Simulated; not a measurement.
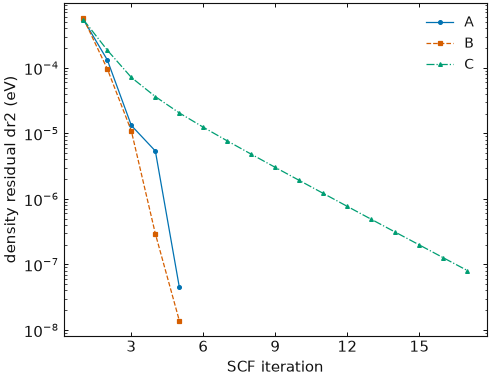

The same cell was run with different SCF settings; each curve is one run.
The run: HgS (F-43m, 2 atoms in the cell), by DFT, PBE, PAW, plane waves, scalar-relativistic; cutoff 420 eV, 7×7×7 k-mesh, Fermi–Dirac smearing of 0.05 eV.
All start from atomic densities corrected by a trained network.
Iteration limit: 80.

A: Broyden, beta 0.3, preconditioner ldos
B: Anderson, beta 0.5, backtracking line search
C: linear mixing, beta 0.2, no preconditioner

Q: How did each run end?

A: Run A converged in 5 iterations. Run B converged in 5 iterations. Run C converged in 17 iterations.

The converged runs agree in energy within 1 meV per atom.

Run times: 3 timed runs behind this (inputs of 2 atoms) took 0.59 to 0.75 s of wall time each, on 2 threads of AMD EPYC 9R14 (Zen 4). The hosts were shared with other jobs. The program was a development build.
